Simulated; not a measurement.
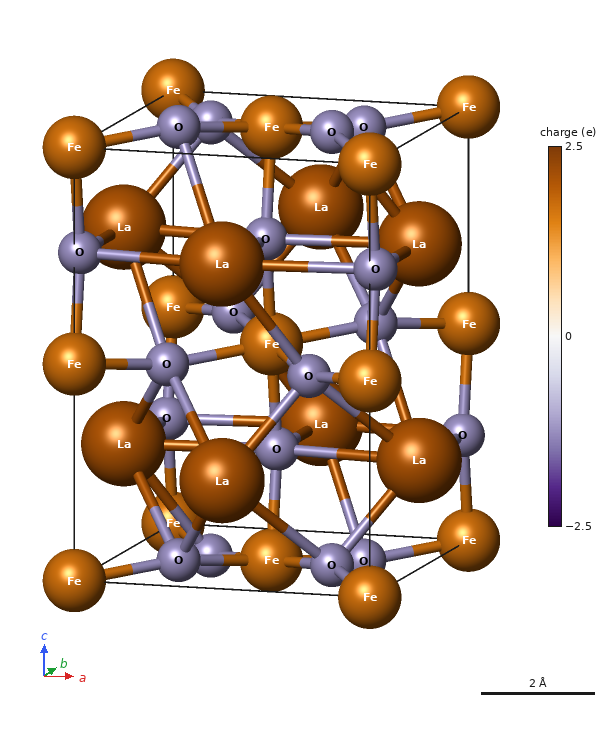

View slightly off an axis, drawn as a ball-and-stick model. The edges of the cell (the run's own, in a reduced setting) are marked. The atoms of this LaFeO₃ cell are coloured by their Bader charge.

The numbers come from an electronic-structure code, DFT, PAW plane waves, PBE+U, using plane waves up to 420 eV, k-points about 0.38 Å⁻¹ apart, Methfessel-Paxton smearing of 0.034 eV, U_eff = 1.46 eV on Fe d, collinear spins. The state is antiferromagnetic.

Q: What do the colours say about charge transfer?

A: Most positive: La; most negative: O. Charges: about La +2.1 e; Fe +1.7 e; O -1.3 e. The transfer is large, as in an ionic solid.

The picture shows a measured structure from the Crystallography Open Database, scaled to 96.6 % of the listed volume; the geometry isn't optimised. It went into a calculation with the program.

Time and hardware: the run behind this (20 atoms in its input) took 70 s of wall time on 4 threads (processor not recorded). The program was a development build.
